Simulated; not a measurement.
**CuB16N16 (charge +1): nudged elastic band (part 2 of 3)**

The same run, continued: CuB16N16 (defect cell, 33 atoms in the cell, total charge +1); DFT PBE+D3(BJ), scalar-relativistic, plane waves, PAW, no spin polarisation; cutoff 420 eV, 2×2×2 k-mesh, Gaussian smearing of 0.02 eV. The structure derives from a Materials Project entry. It belongs to a series of runs on one base structure; here: climbing-image band for the jump of Cu by 1.91 A.

**Output, continued**
```
NEB image 1
Initial density: handed on by an earlier stage of this run
Initial wavefunctions: those handed on with the density
preconditioner: auto → Resta (q_TF=auto, 2.438 Å⁻¹)  ε∞=3.8  [insulator: Δε(μ)=4.063 eV  Ē_g=15.296 eV  σ=0.020 eV  W_gap=1.00  n_scr=74 (ndim 8)  ℏωp=25.8 eV  f_vac=0.009  D(μ)=0.00/eV (n_scr^D=0)  ε∞_Penn≈3.8]
SCF 8 converged in 6 iterations: F = -15313.673913 eV  dr2 = 7.79e-8
NEB image 2
preconditioner: auto → Resta (q_TF=auto, 2.438 Å⁻¹)  ε∞=3.8  [insulator: Δε(μ)=4.040 eV  Ē_g=15.294 eV  σ=0.020 eV  W_gap=1.00  n_scr=74 (ndim 8)  ℏωp=25.8 eV  f_vac=0.008  D(μ)=0.00/eV (n_scr^D=0)  ε∞_Penn≈3.8]
SCF 9 converged in 7 iterations: F = -15313.532730 eV  dr2 = 6.25e-8
NEB image 3
preconditioner: auto → Resta (q_TF=auto, 2.438 Å⁻¹)  ε∞=3.8  [insulator: Δε(μ)=4.159 eV  Ē_g=15.291 eV  σ=0.020 eV  W_gap=1.00  n_scr=74 (ndim 8)  ℏωp=25.8 eV  f_vac=0.007  D(μ)=0.00/eV (n_scr^D=0)  ε∞_Penn≈3.8]
SCF 10 converged in 9 iterations: F = -15313.450961 eV  dr2 = 8.47e-9
NEB image 4
SCF 11 converged in 7 iterations: F = -15313.533232 eV  dr2 = 6.19e-8
NEB image 5
preconditioner: auto → Resta (q_TF=auto, 2.438 Å⁻¹)  ε∞=3.8  [insulator: Δε(μ)=4.064 eV  Ē_g=15.296 eV  σ=0.020 eV  W_gap=1.00  n_scr=74 (ndim 8)  ℏωp=25.8 eV  f_vac=0.008  D(μ)=0.00/eV (n_scr^D=0)  ε∞_Penn≈3.8]
SCF 12 converged in 6 iterations: F = -15313.674275 eV  dr2 = 7.79e-8
NEB iter   2: max|band force component| = 1.481e0 eV/Å  barrier→ = 0.2795 eV  barrier← = 0.2795 eV  Δτ_max = 0.0660 Å  (35 SCF iters)
[... from here on the SCF iterations and repeated set-up lines of each step are left out, up to the last step ...]
NEB image 1
SCF 13 converged in 7 iterations: F = -15313.694868 eV  dr2 = 1.95e-8
NEB image 2
SCF 14 converged in 8 iterations: F = -15313.601437 eV  dr2 = 2.98e-9
NEB image 3
SCF 15 converged in 8 iterations: F = -15313.538987 eV  dr2 = 3.65e-9
NEB image 4
SCF 16 converged in 8 iterations: F = -15313.601875 eV  dr2 = 2.97e-9
NEB image 5
SCF 17 converged in 7 iterations: F = -15313.695176 eV  dr2 = 1.87e-8
NEB iter   3: max|band force component| = 3.488e-1 eV/Å  barrier→ = 0.1915 eV  barrier← = 0.1915 eV  CI = image 3  Δτ_max = 0.0224 Å  (38 SCF iters)
NEB image 1
SCF 18 converged in 6 iterations: F = -15313.696884 eV  dr2 = 4.32e-8
NEB image 2
SCF 19 converged in 7 iterations: F = -15313.608709 eV  dr2 = 4.00e-9
NEB image 3
SCF 20 converged in 7 iterations: F = -15313.550683 eV  dr2 = 1.37e-8
NEB image 4
SCF 21 converged in 7 iterations: F = -15313.608969 eV  dr2 = 5.94e-9
NEB image 5
SCF 22 converged in 6 iterations: F = -15313.697126 eV  dr2 = 4.38e-8
NEB iter   4: max|band force component| = 9.688e-2 eV/Å  barrier→ = 0.1798 eV  barrier← = 0.1798 eV  CI = image 3  Δτ_max = 0.0122 Å  (33 SCF iters)
NEB image 1
SCF 23 converged in 6 iterations: F = -15313.697386 eV  dr2 = 1.14e-8
NEB image 2
SCF 24 converged in 6 iterations: F = -15313.610167 eV  dr2 = 1.93e-8
NEB image 3
SCF 25 converged in 6 iterations: F = -15313.553513 eV  dr2 = 3.69e-8
NEB image 4
SCF 26 converged in 6 iterations: F = -15313.610440 eV  dr2 = 1.98e-8
NEB image 5
SCF 27 converged in 6 iterations: F = -15313.697626 eV  dr2 = 7.78e-9
NEB iter   5: max|band force component| = 8.335e-2 eV/Å  barrier→ = 0.1770 eV  barrier← = 0.1770 eV  CI = image 3  Δτ_max = 0.0335 Å  (30 SCF iters)
NEB image 1
SCF 28 converged in 6 iterations: F = -15313.697660 eV  dr2 = 1.90e-8
NEB image 2
SCF 29 converged in 6 iterations: F = -15313.611098 eV  dr2 = 1.66e-8
NEB image 3
SCF 30 converged in 6 iterations: F = -15313.556251 eV  dr2 = 5.13e-8
NEB image 4
SCF 31 converged in 6 iterations: F = -15313.611190 eV  dr2 = 1.52e-8
NEB image 5
SCF 32 converged in 6 iterations: F = -15313.697812 eV  dr2 = 1.81e-8
NEB iter   6: max|band force component| = 6.630e-2 eV/Å  barrier→ = 0.1742 eV  barrier← = 0.1742 eV  CI = image 3  Δτ_max = 0.0774 Å  (30 SCF iters)
NEB image 1
SCF 33 converged in 7 iterations: F = -15313.697878 eV  dr2 = 9.54e-9
NEB image 2
SCF 34 converged in 7 iterations: F = -15313.614502 eV  dr2 = 7.88e-9
NEB image 3
SCF 35 converged in 7 iterations: F = -15313.559626 eV  dr2 = 2.73e-8
NEB image 4
SCF 36 converged in 7 iterations: F = -15313.614591 eV  dr2 = 7.54e-9
NEB image 5
SCF 37 converged in 7 iterations: F = -15313.697996 eV  dr2 = 1.58e-8
NEB iter   7: max|band force component| = 4.245e-2 eV/Å  barrier→ = 0.1709 eV  barrier← = 0.1709 eV  CI = image 3  Δτ_max = 0.0368 Å  (35 SCF iters)
NEB image 3
iter 1 solved again at ethr=9.37e-6 eV; its pass at ethr=3.10e-3 eV (dr2=1.37e-2 eV) is discarded
SCF iter   1: F=—  HF=-15313.566589 eV  |F-HF|=—  |Δ(HF+E_count)|=         —  Δρ=2.49e-3  dr2=1.40e-2  ethr=9.37e-6  ⟨swp⟩=4.5  Hψ=1764  notcnv=0
preconditioner: auto → Resta (q_TF=auto, 2.438 Å⁻¹)  ε∞=3.9  [insulator: Δε(μ)=4.111 eV  Ē_g=15.245 eV  σ=0.020 eV  W_gap=1.00  n_scr=74 (ndim 8)  ℏωp=25.8 eV  f_vac=0.008  D(μ)=0.00/eV (n_scr^D=0)  ε∞_Penn≈3.9]
SCF iter   2: F=—  HF=-15313.562081 eV  |F-HF|=—  |Δ(HF+E_count)|=   4.51e-3  Δρ=1.25e-3  dr2=3.27e-3  ethr=9.37e-6  ⟨swp⟩=2.0  Hψ=834  notcnv=0
SCF iter   3: F=—  HF=-15313.560902 eV  |F-HF|=—  |Δ(HF+E_count)|=   1.18e-3  Δρ=9.76e-5  dr2=1.56e-5  ethr=2.24e-6  ⟨swp⟩=2.0  Hψ=834  notcnv=0
SCF iter   4: F=—  HF=-15313.560735 eV  |F-HF|=—  |Δ(HF+E_count)|=   1.68e-4  Δρ=8.81e-5  dr2=1.31e-5  ethr=1.07e-8  ⟨swp⟩=2.0  Hψ=716  notcnv=0
SCF iter   5: F=—  HF=-15313.560731 eV  |F-HF|=—  |Δ(HF+E_count)|=   3.27e-6  Δρ=1.85e-5  dr2=1.00e-6  ethr=8.95e-9  ⟨swp⟩=2.0  Hψ=716  notcnv=0
SCF iter   6: F=-15313.560731 eV  HF=-15313.560731 eV  |F-HF|=3.20e-8  |Δ(HF+E_count)|=   2.35e-7  Δρ=4.01e-6  dr2=7.79e-8  ethr=6.85e-11  ⟨swp⟩=5.0  Hψ=1247  notcnv=0
SCF 38 converged in 6 iterations: F = -15313.560731 eV  dr2 = 7.79e-8
NEB image 1
NSCF: frozen V_eff on 4 k-points
NEB image 2
NSCF: frozen V_eff on 4 k-points
NEB image 4
NSCF: frozen V_eff on 4 k-points
NEB image 5
NSCF: frozen V_eff on 4 k-points
NEB image 3
NSCF: frozen V_eff on 4 k-points
the band table was solved once a step of the walk had ended and its energy, with any forces and stress, was formed, with the checks that follow a solve (1910 applications of the Hamiltonian). They found nothing against the state; the energy, forces and stress were not computed again (output.eigenvalues in the input reference)
NEB iter   8: max|band force component| = 4.999e-2 eV/Å  barrier→ = 0.1698 eV  barrier← = 0.1698 eV  CI = image 3  Δτ_max = 0.0000 Å  (6 SCF iters)
```

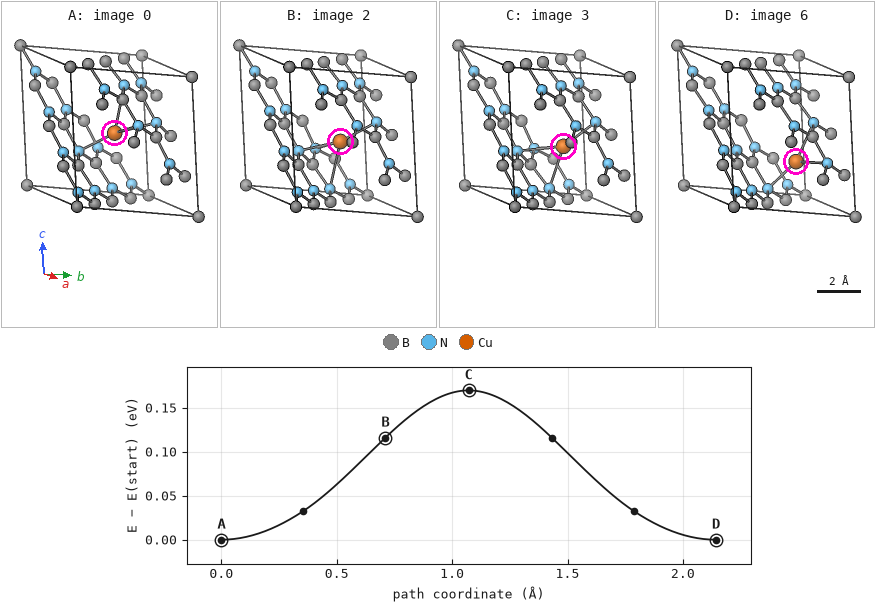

**Figure 1.** Images of the last band (counted from 0; ball-and-stick, simulation cell, seen slightly off an axis), with the moving atom and its periodic copies ringed, above the energy along the path; the line is a cubic interpolation that uses the forces. The highest image is number 3, 0.170 eV above the start and 0.170 eV above the end (the climbing image); start and end have the same energy. The path is 2.14 Å long, and Cu33 moves most (1.91 Å). The band converged in 8 iterations.

```
SCF converged after 6 iterations
Free energy (F): -15313.560731 eV
Harris-Foulkes:  -15313.560731 eV  (|F-HF|=3.20e-8)
Internal energy: -15313.560731 eV  (E = F + TS)
E sigma→0 (E₀):  -15313.560731 eV
Fermi energy:    7.940376 eV
--- Per-component energies (eV) ---
  E_band       = -731.217861
  E_kinetic    = 3220.132723
  E_local      = -11682.132468  (includes V_loc(G=0)·N_el)
  E_nonlocal   = 1324.769906
  E_hartree    = 4586.877704
  E_xc         = -1554.841992
  E_vxc        = -1933.141031  (∫ρ·V_xc dr)
  E_paw        = -4980.724181  (= ΣΔE_a)
  E_vpaw       = -834.601917  (= ΣTr[D̂ρ^β])
  E_aug_tail   = 0.001882  (compensation charges beyond the density's cutoff)
  E_ewald      = -6222.449699
  E_disp       = -5.194606  (pairwise vdW)
  E_smearing   = -0.000000  (= −TS)
  E_closure    = -0.000000  (closes the sum)
  E_deformation_potential = 14.630024  (in the stress; not in F)
  Σ components = -15313.560731   (vs F -15313.560731, Δ=0.00e0)
--- Forces (eV/Å), atoms counted from 1 ---
  atom   1  B      0.00115762     0.00334932     0.00113095
  atom   2  B     -0.00326891    -0.00634911    -0.01452158
  atom   3  B      0.00002053    -0.00002929     0.00650221
  atom   4  B      0.00228111    -0.00146840    -0.00039595
  atom   5  B     -0.00102061     0.00219615     0.00431705
  atom   6  B     -0.01610912     0.00925897     0.00644751
  atom   7  B      0.00386296     0.00598045    -0.01452771
  atom   8  B      0.00327562    -0.00186968     0.00715333
  atom   9  B      0.00423193     0.00044608    -0.00208037
  atom  10  B      0.00247366    -0.00125141    -0.00039789
  atom  11  B     -0.00230378    -0.00265629     0.00119149
  atom  12  B      0.00413321     0.00496351     0.00332371
  atom  13  B     -0.00223403    -0.00605982     0.00348403
  atom  14  B      0.00171690    -0.00387566    -0.00217010
  atom  15  B     -0.00239755    -0.00022721     0.00432557
  atom  16  B     -0.00115203     0.00065617     0.00304090
  atom  17  N     -0.00088765     0.00068431     0.00621018
  atom  18  N     -0.00629225    -0.00002167    -0.00119183
  atom  19  N     -0.00334966     0.00189444     0.01429729
  atom  20  N      0.00008424     0.00155581     0.00233243
  atom  21  N      0.00510213    -0.00562899    -0.00790389
  atom  22  N      0.00351381    -0.00208742     0.00919065
  atom  23  N     -0.00314784     0.00547823    -0.00115200
  atom  24  N      0.00059767    -0.00034276    -0.00654439
  atom  25  N      0.00179268     0.00208502    -0.00042155
  atom  26  N     -0.00125719    -0.00085796     0.00245389
  atom  27  N     -0.00101300     0.00050305     0.00629226
  atom  28  N     -0.00133191    -0.00183087    -0.00368476
  atom  29  N      0.00092460     0.00207667    -0.00363717
  atom  30  N     -0.00089637    -0.00259240    -0.00041125
  atom  31  N      0.00740549    -0.00163909    -0.00784502
  atom  32  N     -0.00199923     0.00116698     0.01355285
  atom  33  Cu     0.00614491    -0.00353956    -0.02832319
  max |Σ_I F_I| component: 5.79e-5 eV/Å
--- Band table (eV) ---
  k-point 0: bands = ["-105.0263", "-62.6357", "-62.4001", "-62.2963", "-12.0826", "-11.3203", "-10.9369", "-10.9230", "-10.7962", "-10.6662", "-10.6577", "-9.3429", "-9.2052", "-9.1339", "-9.0036", "-8.9720", "-8.9422", "-8.8876", "-8.8209", "-8.8092", "-3.3120", "-3.2578", "-3.2351", "-2.0802", "-2.0089", "-1.9977", "-1.9154", "-1.9095", "-1.8901", "-0.3814", "-0.3020", "-0.2971", "-0.1918", "-0.1528", "-0.1390", "0.0210", "0.3232", "0.4506", "0.4772", "0.5546", "0.5780", "0.6207", "0.6789", "1.1220", "1.1541", "1.5182", "1.5223", "1.5452", "2.4626", "2.6132", "2.6205", "2.6564", "2.6823", "2.6976", "2.7632", "2.8062", "2.8203", "3.5118", "3.7369", "3.9281", "4.2199", "4.3068", "4.3483", "4.3942", "4.5089", "4.6152", "4.6754", "4.6776", "5.1141", "5.1707", "5.3163", "5.5104", "5.6719", "10.1715", "10.3879", "10.4872", "10.7858", "11.0537", "11.2183", "11.2467", "11.3242", "11.4299", "11.4555", "12.5723", "12.5912", "13.4351", "13.9436", "14.1135", "14.1369", "14.8237", "15.0972", "15.1270", "15.2952", "15.3408", "15.4509", "16.0438", "16.1892", "16.2030", "16.4534", "16.5971", "16.7144", "17.0622", "17.0783", "17.2722", "17.2740", "17.3398"]
  k-point 1: bands = ["-105.0263", "-62.6357", "-62.4001", "-62.2963", "-11.9436", "-11.6530", "-11.2112", "-11.0724", "-10.3610", "-10.1370", "-10.0533", "-9.9169", "-9.6674", "-9.6349", "-9.1113", "-9.0880", "-8.9293", "-8.8396", "-8.4737", "-8.4102", "-2.9350", "-2.8513", "-2.6848", "-2.6566", "-2.5885", "-2.4686", "-2.1264", "-1.9115", "-1.0384", "-0.9775", "-0.8494", "-0.8219", "-0.7513", "-0.7393", "-0.3838", "0.6811", "0.7181", "0.7884", "0.8377", "0.9315", "1.2788", "1.3883", "1.4131", "1.4709", "1.5083", "1.5163", "1.6323", "1.6824", "1.8033", "1.9196", "2.0542", "2.2812", "2.6087", "2.7301", "2.9380", "3.0684", "3.1906", "3.2995", "3.5030", "3.6585", "3.7403", "3.8383", "3.9415", "4.0119", "4.5014", "4.7121", "4.8932", "4.9844", "5.2021", "5.2870", "5.4533", "5.6676", "5.8730", "9.9996", "10.2211", "10.5403", "10.5833", "10.6910", "11.1415", "11.2464", "11.2905", "12.1914", "12.5815", "12.7966", "12.9763", "13.0798", "13.2443", "13.6233", "14.1458", "14.5610", "15.2642", "15.4285", "15.5664", "15.7385", "15.8773", "16.3551", "16.5616", "16.6761", "16.7292", "16.7783", "16.8628", "17.0191", "17.1373", "17.1919", "17.3327", "17.3671"]
  k-point 2: bands = ["-105.0263", "-62.6357", "-62.4001", "-62.2963", "-11.9436", "-11.6530", "-11.2112", "-11.0724", "-10.3610", "-10.1370", "-10.0533", "-9.9169", "-9.6674", "-9.6349", "-9.1113", "-9.0880", "-8.9293", "-8.8396", "-8.4737", "-8.4102", "-2.9350", "-2.8513", "-2.6848", "-2.6566", "-2.5885", "-2.4686", "-2.1264", "-1.9115", "-1.0384", "-0.9775", "-0.8494", "-0.8219", "-0.7513", "-0.7393", "-0.3838", "0.6811", "0.7181", "0.7884", "0.8377", "0.9315", "1.2788", "1.3883", "1.4131", "1.4709", "1.5083", "1.5163", "1.6323", "1.6824", "1.8033", "1.9196", "2.0542", "2.2812", "2.6087", "2.7301", "2.9380", "3.0684", "3.1906", "3.2995", "3.5030", "3.6585", "3.7403", "3.8382", "3.9415", "4.0119", "4.5014", "4.7121", "4.8932", "4.9844", "5.2021", "5.2870", "5.4533", "5.6676", "5.8730", "9.9996", "10.2211", "10.5404", "10.5833", "10.6910", "11.1415", "11.2464", "11.2905", "12.1914", "12.5815", "12.7966", "12.9763", "13.0798", "13.2443", "13.6233", "14.1458", "14.5610", "15.2642", "15.4286", "15.5664", "15.7385", "15.8773", "16.3551", "16.5616", "16.6761", "16.7292", "16.7783", "16.8628", "17.0191", "17.1373", "17.1919", "17.3327", "17.3671"]
```

A run of the PBE+D3(BJ) path search behind this (33 atoms in its input) took 1.8 min of wall time on 4 threads of AMD EPYC 9R14 (Zen 4), with a peak memory of 1.6 GiB. Launch command: `dft run input.yaml --threads 4 --pin off --max-ram 8192MiB --backend cpu --events-out ev --progress --plain --runs-dir out`. The host was shared, and the program was a development build.
